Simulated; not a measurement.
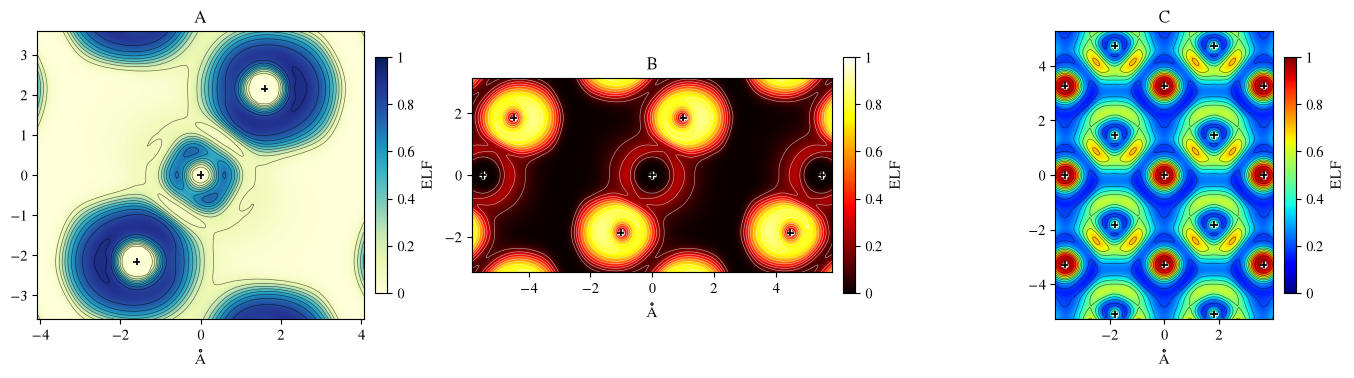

The ELF of 3 systems, each on a plane through atoms (crosses mark nuclei in the plane).

Computed with DFT PBE, scalar-relativistic, plane waves, PAW.

System 1: TiBr2, the (110) plane of the conventional cell. Space group P-3m1; a structure taken from a database or generated by program, which may or may not match a known phase; spin-polarised.

```
CELL_PARAMETERS angstrom
3.73701 0.00000 0.00000
-1.86851 3.23635 0.00000
0.00000 0.00000 7.44156
ATOMIC_POSITIONS crystal
Ti 0.00000 0.00000 0.00000
Br 0.33333 0.66667 0.21452
Br 0.66667 0.33333 0.78548
```

System 2: CoSi, the (010) plane of the conventional cell. Space group P4/nmm; a structure taken from a database or generated by program, which may or may not match a known phase; computed without spin polarisation.

```
CELL_PARAMETERS angstrom
3.64471 0.00000 0.00000
0.00000 3.64471 0.00000
0.00000 0.00000 3.27883
ATOMIC_POSITIONS crystal
Co 0.50000 0.00000 0.94472
Co 0.00000 0.50000 0.05528
Si 0.00000 0.00000 0.50000
Si 0.50000 0.50000 0.50000
```

System 3: SnO2, the (110) plane of the conventional cell. Space group P-3m1; a structure taken from a database or generated by program, which may or may not match a known phase.

```
CELL_PARAMETERS angstrom
3.22780 0.00000 0.00000
-1.61390 2.79535 0.00000
0.00000 0.00000 5.48987
ATOMIC_POSITIONS crystal
Sn 0.00000 0.00000 0.00000
O 0.33333 0.66667 0.18429
O 0.66667 0.33333 0.81571
```

Question: Match each panel to its system.

Answer: Panel A is system 1, TiBr2: the plane holds Ti and Br. Ti–Br (2.68 Å): the ELF is about 0.45 at the midpoint. Panel B is system 3, SnO2: the plane holds Sn and O. Sn–O (2.12 Å): the ELF peaks at about 0.80 in the valence shell of O, 0.6 Å from its nucleus, and is about 0.25 at the midpoint (no shared electron pair shows on this line). Panel C is system 2, CoSi: the plane holds Co and Si. Co–Si (2.33 Å): the ELF peaks at about 0.70 between the atoms.

Cost: 3 timed runs behind this (inputs of 3 to 4 atoms) took 55 s to 1.8 min of wall time each, on one thread of Arm Neoverse V1 or Arm Neoverse V2. Among them: PBE cell relaxation (3 atoms), 80 s; PBE single point (4 atoms), 1.8 min. Launch command: `dft run input.yaml --threads 1 --pin off --max-ram 2560MiB --backend cpu --events-out ev --progress --plain --runs-dir out`. The times give a sense of scale, and aren't a controlled comparison. The hosts were shared with other jobs. The program was a development build.
